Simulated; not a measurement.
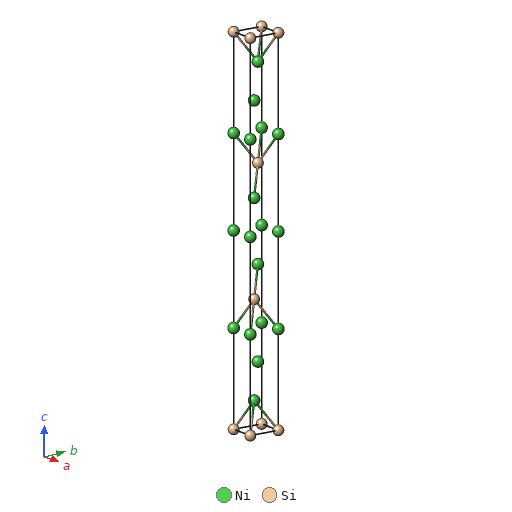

System: SiNi₃, space group R-3m (No. 166). The picture shows the conventional cell.

Starting cell:
```
CELL_PARAMETERS angstrom
1.29280 0.74640 7.66199
-1.29280 0.74640 7.66199
0.00000 -1.49280 7.66199
ATOMIC_POSITIONS crystal
Ni 0.25473 0.25473 0.25473
Ni 0.50000 0.50000 0.50000
Ni 0.74527 0.74527 0.74527
Si 0.00000 0.00000 0.00000
```

How it was computed, with an electronic-structure code: all-electron LAPW DFT, collinear spins; energies at scaled volumes of the given cell, shape and fractions fixed, counted from the fit's minimum, third-order Birch-Murnaghan fit. Level: r2SCAN, collinear spin.

k mesh 12×12×12; occupations Fermi–Dirac; smearing width 0.05 eV; potentials all electron LAPW, scalar relativistic; program settings basis error eV/atom 0.002.

Predict the energy, pressure and cell moment against volume. The volume takes the values 10.42, 10.65, 10.87, 11.09, 11.31, 11.53, 11.76 Å³/atom.

A third-order Birch–Murnaghan fit gives V0 = 10.85 Å³/atom, B0 = 188 GPa and B′ = 4.0. The energy is 10.69 meV/atom at volume 10.42 Å³/atom and 38.69 meV/atom at 11.76 Å³/atom; the lowest computed point is at volume 10.87 Å³/atom (0.11 meV/atom), in a single well. The pressure falls from 8.64 GPa at volume 10.42 Å³/atom to −12.95 GPa at 11.76 Å³/atom, and changes sign near 10.84 Å³/atom. The cell moment rises from 1.12 μB at volume 10.42 Å³/atom to 1.37 μB at 11.76 Å³/atom.

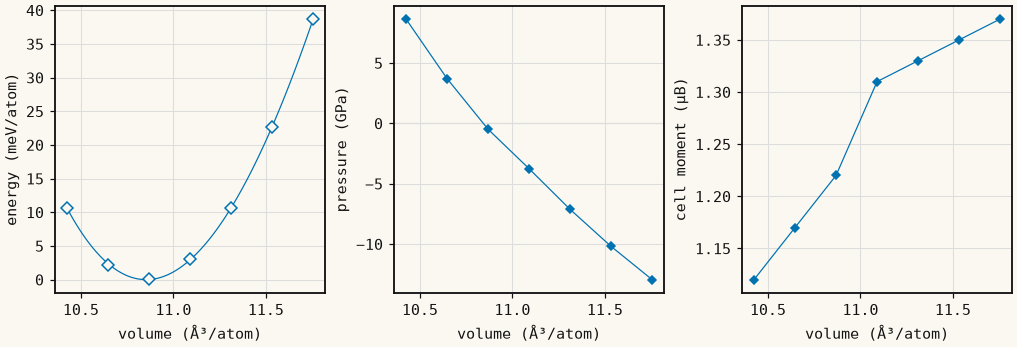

Limits of the calculation: the atomic fractions, and in a volume scan the shape, are frozen while scaling, which makes layered, chain and framework solids too stiff.

Time and hardware: the r2SCAN equation of state behind this (4 atoms in its input) took 40 min of wall time on 4 threads of Arm Neoverse V2. The host was shared, and the program was a development build.
